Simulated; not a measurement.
A series of calculations on CaS and related structures

## 1. Relaxation

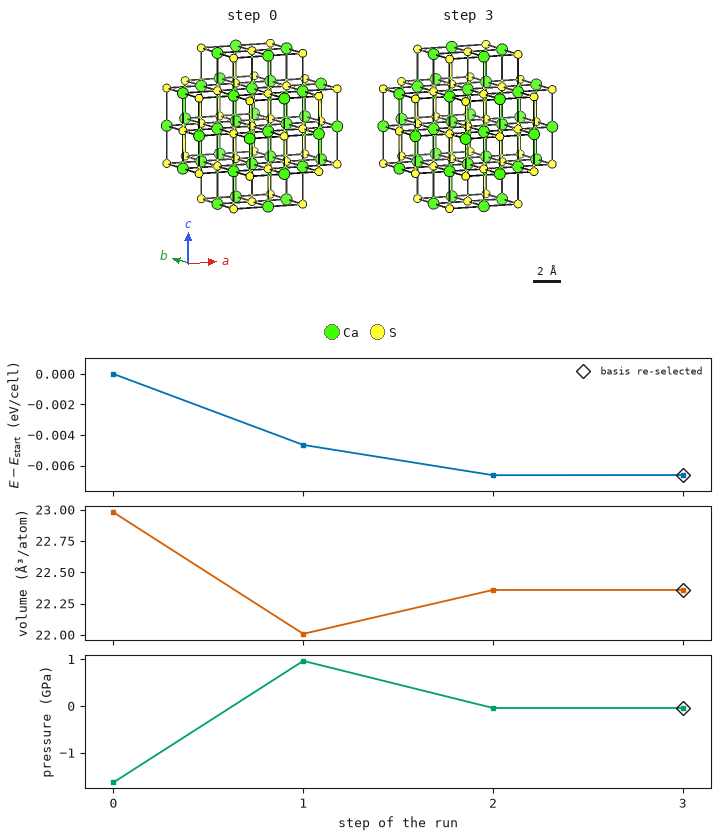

First and last geometry of a relaxation of a crystal of CaS (set up in Fm-3m), with the history of the run. A ball-and-stick model of the conventional cell (4 times the calculation's cell), seen from a free direction. Lengths and directions refer to the drawn axes.

Computed with DFT PBEsol, scalar-relativistic, plane waves, PAW. Set-up: plane-wave cutoff 420 eV; k-point mesh 8 × 8 × 8; occupations gaussian; smearing width 0.02 eV; no spin polarisation; cell and atoms relaxed; force threshold 0.005 eV/Å; at most 80 steps.

Read the history and describe the run.

It converged. Over 2 accepted moves (3 points after the start) the energy falls by 6.6 meV per cell of the calculation. All forces vanish by symmetry, so only the cell relaxes. Pressure: −1.63 GPa at the start and −0.04 GPa at the end. The SCF was repeated once at an unchanged geometry on a basis and grid sized afresh for the cell, which shifted the energy by less than 0.05 meV per cell of the calculation at most. No atom moves by more than 0.005 Å relative to the cell. The volume changes by −2.7 %, with a = b = c 5.686 → 5.634 Å (−0.9 %). Some distances before and after: Ca–S 2.843 → 2.817 Å. The space group stays Fm-3m (No. 225).

## 2. Relaxation

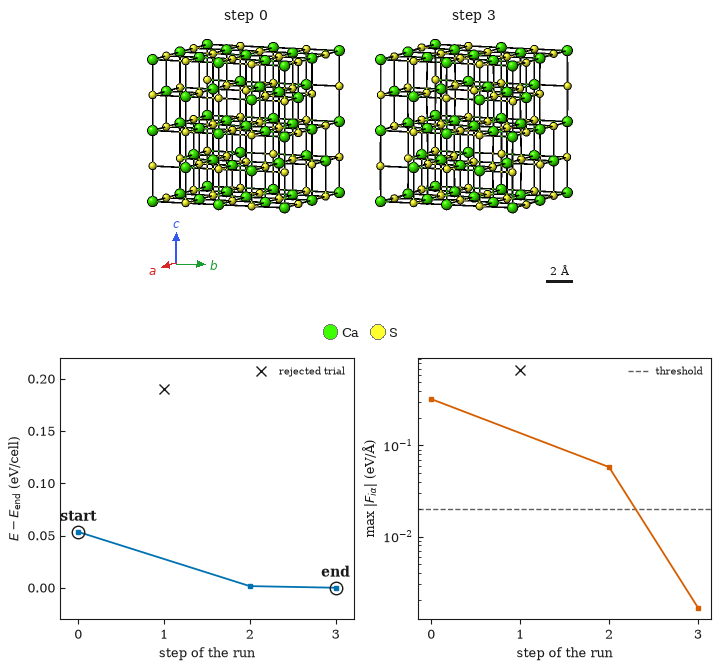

First and last geometry of a relaxation of a defect cell of composition Ca7S8 (cell charge −2), with the history of the run. Style: ball-and-stick. Shown: the conventional cell (4 times the calculation's cell), slightly off an axis. Lengths and directions refer to the drawn axes.

Case: Ca vacancy, atoms relaxed.

The calculation used DFT PBEsol, scalar-relativistic, plane waves, PAW.

The input:
```yaml
crystal:
  lattice:
    - [0.0, 5.6343722939, -5.6343722939]
    - [5.6343722939, 5.6343722939, 0.0]
    - [5.6343722939, 0.0, -5.6343722939]
  atoms:
    - { symbol: Ca, position: [0.0, 0.5, 0.5] }
    - { symbol: Ca, position: [0.5, 0.0, 0.5] }
    - { symbol: Ca, position: [0.5, 0.5, 0.5] }
    - { symbol: Ca, position: [0.0, 0.0, 1.0] }
    - { symbol: Ca, position: [0.0, 0.5, 1.0] }
    - { symbol: Ca, position: [0.5, 0.0, 1.0] }
    - { symbol: Ca, position: [0.5, 0.5, 1.0] }
    - { symbol: S, position: [0.25, 0.75, 0.25] }
    - { symbol: S, position: [0.25, 0.25, 0.25] }
    - { symbol: S, position: [0.75, 0.75, 0.25] }
    - { symbol: S, position: [0.75, 0.25, 0.25] }
    - { symbol: S, position: [0.25, 0.75, 0.75] }
    - { symbol: S, position: [0.25, 0.25, 0.75] }
    - { symbol: S, position: [0.75, 0.75, 0.75] }
    - { symbol: S, position: [0.75, 0.25, 0.75] }
total_charge: -2
basis:
  ecutwfc: 420
kpoints:
  mp_grid: { grid: [4, 4, 4] }
hamiltonian:
  xc: pbesol
scf:
  occupations: { method: gaussian, width: 0.05 }
output:
  forces: true
  stress: true
  eigenvalues: true
  write_density: true
  write_potential: true
  elf: true
  volumetric_format: npy
relax:
  adjacent_minimum: "off"
  f_tol: 0.02
  max_steps: 50
```

Command:
```bash
dft run input.yaml --threads 4 --pin off --max-ram 9216MiB --backend cpu --events-out ev --progress --plain --runs-dir out
```

Question: Did the run converge, and what did it change?

Answer: It converged. The largest moves, 0.054 Å, are those of S8, S9, S11, S12, S14 and S15. S9 goes along +b. Ca stays in place. The lattice vectors keep their values. Near-neighbour distances that change, for instance: Ca7–S11 2.817 → 2.763 Å. Among the angles between lasting bonds that change: S9–Ca5–S12 90.0° → 87.8°, Ca2–S12–Ca5 180.0° → 177.8°, S9–Ca5–S11 90.0° → 92.2°. The energy falls by 53.5 meV per cell of the calculation in 2 accepted moves (3 points after the start). Largest force component: 0.32 eV/Å at the start, 0.0017 eV/Å at the end. The line search rejected the trial step at point 1 of the run, counted from 0. Cost: 20 s on 4 threads of Arm Neoverse V1, on a shared host, peak memory 0.98 GiB.

Limits of the set-up: the periodic images lie only 8.0 Å apart, so the values are limited by the cell's size; the cell is charged, on a uniform background, and energies carry no finite-size correction.

## 3. Path

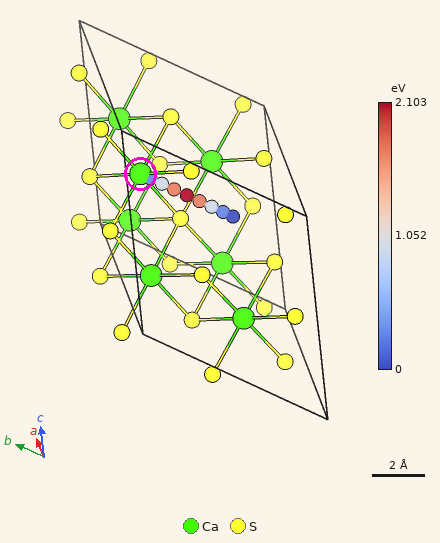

A search for the minimum-energy path of a defect cell of composition Ca7S8 (cell charge −2) with a Ca vacancy (15 atoms in the cell) by the nudged elastic band. Images are numbered from 0 (start) to 8 (end). The start is drawn whole; smaller spheres mark the moving atoms (Ca) in the later images, joined by lines and coloured by the energy of the image relative to the start. Style: ball-and-stick. Shown: the reduced simulation cell (origin moved), from a free direction. The moving atom is ringed, with any periodic copies. Lengths and directions refer to the drawn axes. Bonds to atoms that aren't drawn are left out.

All numbers below come from an electronic-structure code, DFT PBEsol, scalar-relativistic, plane waves, PAW. Settings: plane-wave cutoff 420 eV; k-point mesh 4 × 4 × 4; Gaussian smearing 0.05 eV; 7 movable images; climbing image from the first iteration; force threshold 0.05 eV/Å; iteration limit 60.

> What moves, how far, and at what cost in energy?

It is a vacancy jump: a nearby atom moves into the empty site and leaves its own site empty. A Ca atom travels furthest, 3.98 Å from end to end, along −b, on a straight line. At the highest image its nearest neighbour (S) is 2.45 Å away, against 2.82 Å at the start, and the surrounding atoms stand up to 0.42 Å off the mean of their end positions. The two ends have the same energy, and the highest point, image 4, lies 2.10 eV above the start. The band converged in 5 iterations, with a climbing image at the top.

Limits of the set-up: the periodic images lie only 8.0 Å apart, so the values are limited by the cell's size; the cell is charged, on a uniform background, and energies carry no finite-size correction.

The run took 15 min on 4 threads of Arm Neoverse V1, with other jobs on the host, peak memory 4.4 GiB.
